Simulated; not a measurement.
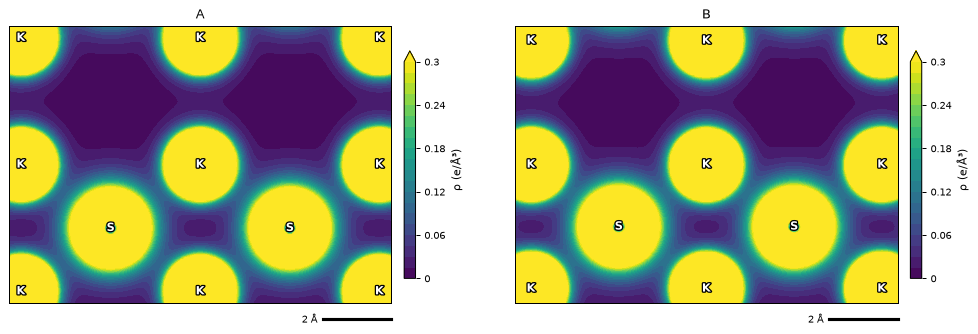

K2S. The valence pseudo-density of two cells that differ in size, on the (101̄) plane of each (indices in the axes of the calculation cell), at one length scale and on one colour scale: A has 33.6 Å³ an atom and B 31.5.

Level of theory: DFT PBE, scalar-relativistic, plane waves, PAW.

In a PAW calculation such maps are meaningful between the atoms, not at the nuclei.

The larger cell:

```xyz
3
Lattice="0.0000 3.6955 3.6955 3.6955 0.0000 3.6955 3.6955 3.6955 0.0000" Properties=species:S:1:pos:R:3 pbc="T T T"
K     1.8478    1.8478    1.8478
K     5.5433    5.5433    5.5433
S     0.0000    0.0000    0.0000
```

The smaller cell: a = 5.113 Å, b = 5.113 Å, c = 5.113 Å, α = 60.00°, β = 60.00°, γ = 60.00°.

What does the compression do to the bonding and the properties?

From the larger cell to the smaller, the shortest K–S contact goes from 3.20 to 3.13 Å, and the density at its midpoint from 0.11 to 0.12 e/Å³; the pressure goes from 0.6 to 2.1 GPa; the Kohn–Sham gap goes from 2.4 eV to 2.6 eV.

Time and hardware: of two timed runs behind this (PBE single point; inputs of 3 atoms), the shorter took 1.5 s of wall time and the longer 1.6 s, on one thread of Intel Xeon Platinum 8375C (Ice Lake). The hosts were shared, so the times are rough. The program was a development build.
